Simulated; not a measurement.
Consider WSe2.

The calculation's input:

```
crystal:
  lattice:
    - [3.438992878, 0.0, 0.0]
    - [-1.719496439, 2.8554699863, 0.0]
    - [0.0, 0.0, 7.1842669523]
  atoms:
    - { symbol: W, position: [-0.0018005424, -0.0036010847, 0.0] }
    - { symbol: Se, position: [0.3342336045, 0.6684672091, 0.2285019828] }
    - { symbol: Se, position: [0.3342336045, 0.6684672091, 0.7714980172] }
kpoints:
  mp_grid: { grid: [12, 12, 4] }
  band_path:
    path:
      - [0.0, 0.0, 0.0]
      - [0.5, 0.0, 0.0]
      - [0.3333333333, 0.3333333333, 0.0]
      - [0.0, 0.0, 0.5]
      - [0.5, 0.0, 0.5]
      - [0.3333333333, 0.3333333333, 0.5]
      - [0.348958, 0.325521, 0.0]
    npoints: 1
hamiltonian:
  xc: r2scan
scf:
  occupations: { method: fixed }
  n_extra_bands: 4
output:
  forces: true
  stress: true
  eigenvalues: true
  write_density: true
  write_potential: true
  elf: true
  volumetric_format: npy
```

Launched as:

```sh
dft run input.yaml --threads 4 --pin off --max-ram 5529MiB --backend cpu --events-out ev --progress --plain --runs-dir out
```

Below, planes, directions and counts refer to the conventional cell (a = 7.18 Å, b = 3.44 Å, c = 5.71 Å, α = 90.00°, β = 90.00°, γ = 90.00°).

Space group Amm2; a cell that goes back to a database of computed crystals (as listed there, or changed since), not necessarily the ambient phase; started from the database structure prototype, which need not be the ambient phase; changed on purpose from its base cell (uniaxial x strain +4.3%).

Computed with DFT, r2SCAN, plane waves, PAW.

Question: What can the converged valence pseudo-density and electron localisation function tell about the bonding?

Answer: W–Se (2.53 Å): ρ at the midpoint is about 0.57 e/Å³; the ELF is about 0.55 at the midpoint.

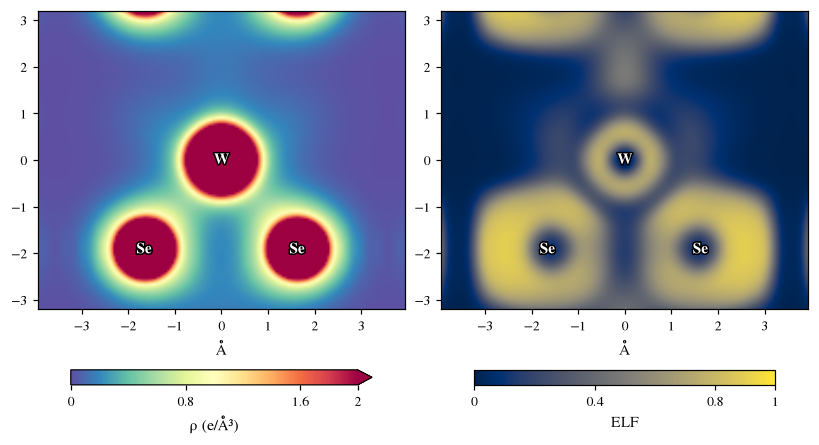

Computed valence pseudo-density and electron localisation function on the (010) plane of the conventional cell, in this order. 

The density is the valence pseudo-density of a PAW calculation; it isn't the true density close to the nuclei.

Cost: the r2SCAN single point behind this (3 atoms in its input) took 17 s of wall time on 4 threads of Arm Neoverse V1, with a peak memory of 0.66 GiB. The host was shared with other jobs. The program was a development build.
